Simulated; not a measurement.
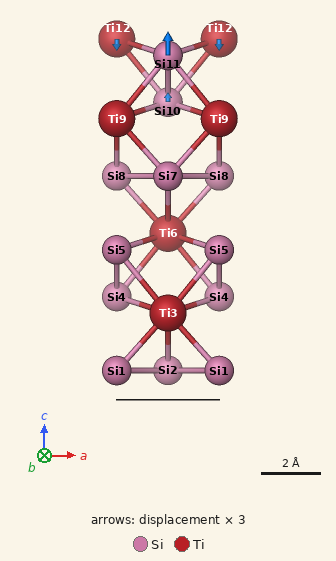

A constrained relaxation of a slab of composition TiSi2 (cut from the Cmcm phase). The starting structure is drawn; blue arrows show the displacements, 3 times their true length.

Style: ball-and-stick. Shown: the cell of the calculation, outlined in the plane, without the vacuum, along the b axis.

Case: clean slab, lower half held. The slab is the (0 1 0) face of TiSi2. 6 atoms are held fixed.

Level of theory: DFT PBEsol, scalar-relativistic, plane waves, PAW.

Input file:
```yaml
crystal:
  lattice:
    - [3.5170496077, 0.0, 0.0]
    - [0.0, 3.5556151843, 0.0]
    - [0.0, 0.0, 28.382891045]
  atoms:
    - { symbol: Si, position: [0.0, 0.25, 0.2994761875] }
    - { symbol: Si, position: [0.5, 0.75, 0.2997397362] }
    - { symbol: Ti, position: [0.5, 0.25, 0.3689841548] }
    - { symbol: Si, position: [0.0, 0.75, 0.3889698836] }
    - { symbol: Si, position: [0.0, 0.25, 0.4453920619] }
    - { symbol: Ti, position: [0.5, 0.75, 0.4653777907] }
    - { symbol: Si, position: [0.5, 0.25, 0.5346222093] }
    - { symbol: Si, position: [0.0, 0.75, 0.534885758] }
    - { symbol: Ti, position: [0.0, 0.25, 0.6041301766] }
    - { symbol: Si, position: [0.5, 0.75, 0.6241159054] }
    - { symbol: Si, position: [0.5, 0.25, 0.6805380837] }
    - { symbol: Ti, position: [0.0, 0.75, 0.7005238125] }
basis:
  ecutwfc: 420
kpoints:
  mp_grid: { grid: [8, 8, 1] }
hamiltonian:
  xc: pbesol
scf:
  occupations: { method: gaussian, width: 0.1 }
output:
  forces: true
  eigenvalues: true
  write_density: true
  write_potential: true
  elf: true
  volumetric_format: npy
relax:
  adjacent_minimum: "off"
  f_tol: 0.03
  max_steps: 70
  constraints: [{ sites: [0, 1, 2, 3, 4, 5] }]
efield:
  axis: 3
  dipole_correction: true
  ramp_width: 0.04
```

Launched with:
```bash
dft run input.yaml --threads 1 --pin off --max-ram 2560MiB --backend cpu --events-out ev --progress --plain --runs-dir out
```

Q: What did the optimiser do to the structure, and how much energy did it gain?

A: The largest move is that of Si11, 0.28 Å along the normal (+c). Largest moves by element: Si 0.28 Å, Ti 0.14 Å. The lattice vectors keep their values. Some distances before and after: Ti9–Si11 2.792 → 3.008 Å, Si10–Ti12 2.792 → 2.599 Å, Ti9–Ti12 3.263 → 3.140 Å, Si10–Si11 2.393 → 2.506 Å. Bond angles that change, for instance: Si11–Ti12–Si11 154.4° → 173.2°, Si10–Ti12–Si11 105.1° → 115.6°, Si10–Ti12–Si10 78.1° → 85.2°. The energy falls by 0.211 eV per cell of the calculation in 4 geometry steps. The largest force component left free by the constraints goes from 1.2 to 0.017 eV/Å. Cost: 4.8 min on 1 thread of AMD EPYC 7R43 64-Core Processor (Zen 3), on a shared host, peak memory 0.74 GiB.
